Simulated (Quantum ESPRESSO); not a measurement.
Electronic-structure run, with input and output: MgZnO2

MgZnO2 (R-3m, 4 atoms in the cell), computed with Kohn-Sham DFT of a periodic cell, PBEsol, GBRV 1.5 PBEsol, no spin polarisation (Quantum ESPRESSO 7.5).

The structure derives from a Materials Project entry.

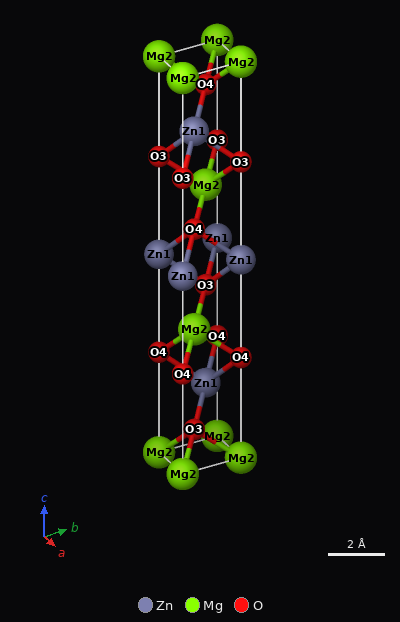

The structure as given in the input (ball-and-stick view of the cell 3 times as large as that of the calculation, set on its symmetry axes, seen slightly off an axis; atoms are numbered from 1 in the order of the input). An atom can appear more than once, as a periodic image.

Key numbers:

- outcome: converged
- space group (tolerance 0.01 Å): R-3m (166)
- electrons treated: 42
- free energy: −8859.0374 eV
- Fermi energy: 10.511 eV
- gap on the k-point mesh: 2.33 eV
- gap on the band path: 2.33 eV
- pressure: −6.21 GPa
- largest force (length of the vector): 0.205 eV/Å
- hardware: 2 threads of Arm Neoverse V1, 24 GiB of memory available, shared host
- wall time: 2.8 min (CPU time 5.7 min)
- peak memory: 0.48 GiB

Notes:

The cell is under a tension of 6.2 GPa at this level, so it is not at its volume of zero pressure.

Input file:
```
&CONTROL
  calculation = 'scf'
  prefix = 'pwscf'
  outdir = './tmp'
  pseudo_dir = './pseudo'
  tprnfor = .true.
  tstress = .true.
  disk_io = 'low'
/
&SYSTEM
  ibrav = 0
  celldm(1) = 8
  nat = 4
  ntyp = 3
  ecutwfc = 56
  ecutrho = 448
  nbnd = 30
  occupations = 'smearing'
  smearing = 'fd'
  degauss = 0.00367493
/
&ELECTRONS
  conv_thr = 8d-10
  electron_maxstep = 120
  mixing_beta = 0.5
/
ATOMIC_SPECIES
Zn    65.3800 zn_pbesol_v1.uspp.F.UPF
Mg    24.3050 mg_pbesol_v1.4.uspp.F.UPF
O     15.9990 o_pbesol_v1.2.uspp.F.UPF
CELL_PARAMETERS alat
  0.3594764574005   0.2075438294340   1.1684342177310
 -0.3594764574005   0.2075438294340   1.1684342177310
  0.0000000000000  -0.4150876588916   1.1684342177310
ATOMIC_POSITIONS crystal
Zn     0.5000000000    0.5000000000    0.5000000000
Mg     0.0000000000    0.0000000000    0.0000000000
O      0.7470870000    0.7470870000    0.7470870000
O      0.2529130000    0.2529130000    0.2529130000
K_POINTS automatic
10 10 10 0 0 0
```

File bands.in:
```
&CONTROL
  calculation = 'bands'
  prefix = 'pwscf'
  outdir = './tmp'
  pseudo_dir = './pseudo'
  disk_io = 'low'
  verbosity = 'high'
/
&SYSTEM
  ibrav = 0
  celldm(1) = 8
  nat = 4
  ntyp = 3
  ecutwfc = 56
  ecutrho = 448
  nbnd = 30
  occupations = 'smearing'
  smearing = 'fd'
  degauss = 0.00367493
/
&ELECTRONS
  conv_thr = 1d-08
  electron_maxstep = 120
  mixing_beta = 0.5
  diago_full_acc = .true.
  startingwfc = 'random'
/
ATOMIC_SPECIES
Zn    65.3800 zn_pbesol_v1.uspp.F.UPF
Mg    24.3050 mg_pbesol_v1.4.uspp.F.UPF
O     15.9990 o_pbesol_v1.2.uspp.F.UPF
CELL_PARAMETERS alat
  0.3594764574005   0.2075438294340   1.1684342177310
 -0.3594764574005   0.2075438294340   1.1684342177310
  0.0000000000000  -0.4150876588916   1.1684342177310
ATOMIC_POSITIONS crystal
Zn     0.5000000000    0.5000000000    0.5000000000
Mg     0.0000000000    0.0000000000    0.0000000000
O      0.7470870000    0.7470870000    0.7470870000
O      0.2529130000    0.2529130000    0.2529130000
K_POINTS crystal
60
 0.0000000000  0.0000000000  0.0000000000 1
 0.0625000000  0.0000000000  0.0000000000 1
 0.1250000000  0.0000000000  0.0000000000 1
 0.1875000000  0.0000000000  0.0000000000 1
 0.2500000000  0.0000000000  0.0000000000 1
 0.3125000000  0.0000000000  0.0000000000 1
 0.3750000000  0.0000000000  0.0000000000 1
 0.4375000000  0.0000000000  0.0000000000 1
 0.5000000000  0.0000000000  0.0000000000 1
 0.5000000000  0.0375401139 -0.0375401139 1
 0.5000000000  0.0750802277 -0.0750802277 1
 0.5000000000  0.1126203416 -0.1126203416 1
 0.5000000000  0.1501604554 -0.1501604554 1
 0.5000000000  0.1877005693 -0.1877005693 1
 0.8122994307  0.5000000000  0.1877005693 1
 0.7775994940  0.5000000000  0.2224005060 1
 0.7428995572  0.5000000000  0.2571004428 1
 0.7081996205  0.5000000000  0.2918003795 1
 0.6734996837  0.5000000000  0.3265003163 1
 0.6387997470  0.5000000000  0.3612002530 1
 0.6040998102  0.5000000000  0.3959001898 1
 0.5693998735  0.5000000000  0.4306001265 1
 0.5346999367  0.5000000000  0.4653000633 1
 0.5000000000  0.5000000000  0.5000000000 1
 0.3750000000  0.3750000000  0.3750000000 1
 0.2500000000  0.2500000000  0.2500000000 1
 0.1250000000  0.1250000000  0.1250000000 1
 0.0000000000  0.0000000000  0.0000000000 1
 0.0312591168  0.0000000000 -0.0312591168 1
 0.0625182336  0.0000000000 -0.0625182336 1
 0.0937773504  0.0000000000 -0.0937773504 1
 0.1250364671  0.0000000000 -0.1250364671 1
 0.1562955839  0.0000000000 -0.1562955839 1
 0.1875547007  0.0000000000 -0.1875547007 1
 0.2188138175  0.0000000000 -0.2188138175 1
 0.2500729343  0.0000000000 -0.2500729343 1
 0.2813320511  0.0000000000 -0.2813320511 1
 0.3125911679  0.0000000000 -0.3125911679 1
 0.3438502846  0.0000000000 -0.3438502846 1
 0.6561497154  0.3438502846  0.0000000000 1
 0.6249197723  0.3750802277  0.0000000000 1
 0.5936898292  0.4063101708  0.0000000000 1
 0.5624598861  0.4375401139  0.0000000000 1
 0.5312299431  0.4687700569  0.0000000000 1
 0.5000000000  0.5000000000  0.0000000000 1
 0.6561497154  0.6561497154  0.1877005693 1
 0.6405347438  0.6405347438  0.2189305123 1
 0.6249197723  0.6249197723  0.2501604554 1
 0.6093048008  0.6093048008  0.2813903985 1
 0.5936898292  0.5936898292  0.3126203416 1
 0.5780748577  0.5780748577  0.3438502846 1
 0.5624598861  0.5624598861  0.3750802277 1
 0.5468449146  0.5468449146  0.4063101708 1
 0.5312299431  0.5312299431  0.4375401139 1
 0.5156149715  0.5156149715  0.4687700569 1
 0.5000000000  0.5000000000  0.5000000000 1
 0.5000000000  0.0000000000  0.0000000000 1
 0.6040998102  0.1146167615  0.1146167615 1
 0.7081996205  0.2292335231  0.2292335231 1
 0.8122994307  0.3438502846  0.3438502846 1
```

Launched with:
```bash
OMP_NUM_THREADS=1 mpirun -n 2 pw.x -nk 2 -in pw.in > pw.out
OMP_NUM_THREADS=1 mpirun -n 2 pw.x -nk 2 -in bands.in > bands.out
```

What the program printed:
```
This program is part of the open-source Quantum ESPRESSO suite
     for quantum simulation of materials; please cite
         "P. Giannozzi et al., J. Phys.:Condens. Matter 21 395502 (2009);
         "P. Giannozzi et al., J. Phys.:Condens. Matter 29 465901 (2017);
         "P. Giannozzi et al., J. Chem. Phys. 152 154105 (2020);
          URL
     in publications or presentations arising from this work. More details at

     Message from routine setup:
     using ibrav=0 with symmetry is DISCOURAGED, use correct ibrav instead

     K-points division:     npool     =       2
     Subspace diagonalization in iterative solution of the eigenvalue problem:
     a serial algorithm will be used

     G-vector sticks info
     --------------------
     sticks:   dense  smooth     PW     G-vecs:    dense   smooth      PW
     Sum        1953     969    321                42969    15219    2917

     Using Slab Decomposition

     bravais-lattice index     =            0
     lattice parameter (alat)  =       8.0000  a.u.
     unit-cell volume          =     267.7970 (a.u.)^3
     number of atoms/cell      =            4
     number of atomic types    =            3
     number of electrons       =        42.00
     number of Kohn-Sham states=           30
     kinetic-energy cutoff     =      56.0000  Ry
     charge density cutoff     =     448.0000  Ry
     scf convergence threshold =      8.0E-10
     mixing beta               =       0.5000
     number of iterations used =            8  plain     mixing
     Exchange-correlation= SLA  PW   PSX  PSC
                           (   1   4  10   8   0   0   0)

     celldm(1)=   8.000000  celldm(2)=   0.000000  celldm(3)=   0.000000
     celldm(4)=   0.000000  celldm(5)=   0.000000  celldm(6)=   0.000000

     crystal axes: (cart. coord. in units of alat)
               a(1) = (   0.359476   0.207544   1.168434 )
               a(2) = (  -0.359476   0.207544   1.168434 )
               a(3) = (   0.000000  -0.415088   1.168434 )

     reciprocal axes: (cart. coord. in units 2 pi/alat)
               b(1) = (  1.390912  0.803043  0.285282 )
               b(2) = ( -1.390912  0.803043  0.285282 )
               b(3) = (  0.000000 -1.606086  0.285282 )

     PseudoPot. # 1 for Zn read from file:
     zn_pbesol_v1.uspp.F.UPF
     Pseudo is Ultrasoft, Zval = 20.0
     Generated by new atomic code, or converted to UPF format
     Using radial grid of  943 points,  6 beta functions with:
                l(1) =   0
                l(2) =   0
                l(3) =   1
                l(4) =   1
                l(5) =   2
                l(6) =   2
     Q(r) pseudized with  8 coefficients,  rinner =    1.100   1.100   1.100
                                                       1.100   1.100

     PseudoPot. # 2 for Mg read from file:
     mg_pbesol_v1.4.uspp.F.UPF
     Pseudo is Ultrasoft, Zval = 10.0
     Generated by new atomic code, or converted to UPF format
     Using radial grid of  821 points,  7 beta functions with:
                l(1) =   0
                l(2) =   0
                l(3) =   0
                l(4) =   1
                l(5) =   1
                l(6) =   2
                l(7) =   2
     Q(r) pseudized with  8 coefficients,  rinner =    1.200   1.200   1.200
                                                       1.200   1.200

     PseudoPot. # 3 for O  read from file:
     o_pbesol_v1.2.uspp.F.UPF
     Pseudo is Ultrasoft + core correction, Zval =  6.0
     Generated by new atomic code, or converted to UPF format
     Using radial grid of  737 points,  5 beta functions with:
                l(1) =   0
                l(2) =   0
                l(3) =   1
                l(4) =   1
                l(5) =   2
     Q(r) pseudized with  8 coefficients,  rinner =    0.900   0.900   0.900
                                                       0.900   0.900

     atomic species   valence    mass     pseudopotential
     Zn               20.00    65.38000     Zn( 1.00)
     Mg               10.00    24.30500     Mg( 1.00)
     O                 6.00    15.99900     O ( 1.00)

     12 Sym. Ops., with inversion, found

   Cartesian axes

     site n.     atom                  positions (alat units)
         1        Zn     tau(   1) = (   0.0000000  -0.0000000   1.7526513  )
         2        Mg     tau(   2) = (   0.0000000   0.0000000   0.0000000  )
         3        O      tau(   3) = (   0.0000000  -0.0000000   2.6187660  )
         4        O      tau(   4) = (  -0.0000000  -0.0000000   0.8865366  )

     number of k points=   116  Fermi-Dirac smearing, width (Ry)=  0.0037

     Number of k-points >= 100: set verbosity='high' to print them.

     Dense  grid:    42969 G-vectors     FFT dimensions: (  72,  72,  72)

     Smooth grid:    15219 G-vectors     FFT dimensions: (  48,  48,  48)

     Initial potential from superposition of free atoms

     starting charge      41.6996, renormalised to      42.0000
     Starting wfcs are   26 randomized atomic wfcs +    4 random wfcs

     Self-consistent Calculation

     iteration #  1     ecut=    56.00 Ry     beta= 0.50
     Davidson diagonalization with overlap
     ethr =  1.00E-02,  avg # of iterations =  4.5

     total energy              =    -650.66099406 Ry
     estimated scf accuracy    <       1.17033470 Ry

     iteration #  2     ecut=    56.00 Ry     beta= 0.50
     Davidson diagonalization with overlap
     ethr =  2.79E-03,  avg # of iterations =  2.0

     total energy              =    -651.02496867 Ry
     estimated scf accuracy    <       0.58804448 Ry

     iteration #  3     ecut=    56.00 Ry     beta= 0.50
     Davidson diagonalization with overlap
     ethr =  1.40E-03,  avg # of iterations =  2.0

     total energy              =    -651.12633401 Ry
     estimated scf accuracy    <       0.00787790 Ry

     iteration #  4     ecut=    56.00 Ry     beta= 0.50
     Davidson diagonalization with overlap
     ethr =  1.88E-05,  avg # of iterations =  2.4

     total energy              =    -651.12693526 Ry
     estimated scf accuracy    <       0.00106329 Ry

     iteration #  5     ecut=    56.00 Ry     beta= 0.50
     Davidson diagonalization with overlap
     ethr =  2.53E-06,  avg # of iterations =  2.5

     total energy              =    -651.12721304 Ry
     estimated scf accuracy    <       0.00017367 Ry

     iteration #  6     ecut=    56.00 Ry     beta= 0.50
     Davidson diagonalization with overlap
     ethr =  4.14E-07,  avg # of iterations =  2.0

     total energy              =    -651.12723854 Ry
     estimated scf accuracy    <       0.00000393 Ry

     iteration #  7     ecut=    56.00 Ry     beta= 0.50
     Davidson diagonalization with overlap
     ethr =  9.35E-09,  avg # of iterations =  2.0

     total energy              =    -651.12723913 Ry
     estimated scf accuracy    <       0.00000203 Ry

     iteration #  8     ecut=    56.00 Ry     beta= 0.50
     Davidson diagonalization with overlap
     ethr =  4.84E-09,  avg # of iterations =  2.0

     total energy              =    -651.12723956 Ry
     estimated scf accuracy    <       0.00000006 Ry

     iteration #  9     ecut=    56.00 Ry     beta= 0.50
     Davidson diagonalization with overlap
     ethr =  1.40E-10,  avg # of iterations =  2.0

     total energy              =    -651.12723957 Ry
     estimated scf accuracy    <          1.2E-09 Ry

     iteration # 10     ecut=    56.00 Ry     beta= 0.50
     Davidson diagonalization with overlap
     ethr =  2.82E-12,  avg # of iterations =  2.0

     End of self-consistent calculation

     Number of k-points >= 100: set verbosity='high' to print the bands.

     the Fermi energy is    10.5107 ev

!    total energy              =    -651.12723957 Ry
     estimated scf accuracy    <          2.7E-10 Ry
     smearing contrib. (-TS)   =      -0.00000000 Ry
     internal energy E=F+TS    =    -651.12723957 Ry

     The total energy is F=E-TS. E is the sum of the following terms:
     one-electron contribution =    -478.91437463 Ry
     hartree contribution      =     256.25100400 Ry
     xc contribution           =     -73.08687142 Ry
     ewald contribution        =    -355.37699752 Ry

     convergence has been achieved in  10 iterations

     Forces acting on atoms (cartesian axes, Ry/au):

     atom    1 type  1   force =     0.00000000    0.00000000    0.00000000
     atom    2 type  2   force =     0.00000000    0.00000000    0.00000000
     atom    3 type  3   force =    -0.00000000   -0.00000000    0.00797150
     atom    4 type  3   force =    -0.00000000   -0.00000000   -0.00797150

     Total force =     0.011273     Total SCF correction =     0.000016

     Computing stress (Cartesian axis) and pressure

          total   stress  (Ry/bohr**3)                   (kbar)     P=      -62.14
  -0.00041278  -0.00000000   0.00000000          -60.72       -0.00        0.00
   0.00000000  -0.00041278  -0.00000000            0.00      -60.72       -0.00
   0.00000000  -0.00000000  -0.00044178            0.00       -0.00      -64.99

=------------------------------------------------------------------------------=
   JOB DONE.
=------------------------------------------------------------------------------=
```

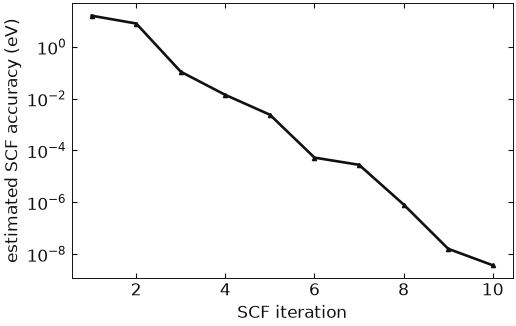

Convergence of the self-consistent field: estimated SCF accuracy against the iteration. The field takes 10 iterations in all.

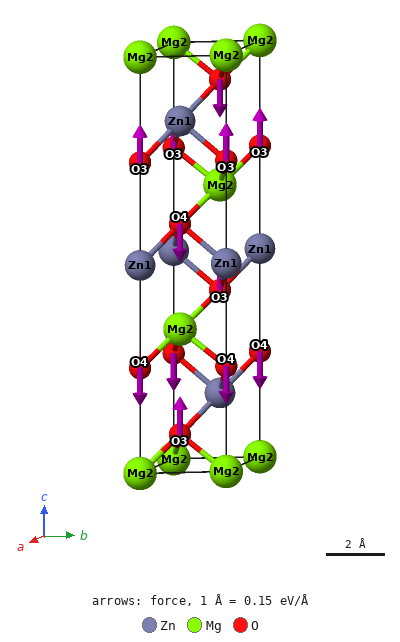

Forces on the atoms as pink arrows (ball-and-stick view of the cell 3 times as large as that of the calculation, set on its symmetry axes, seen slightly off an axis; atoms are numbered from 1 in the order of the input). The largest act on O3, O4 (0.20 eV/Å). The geometry is not a stationary point of this energy.
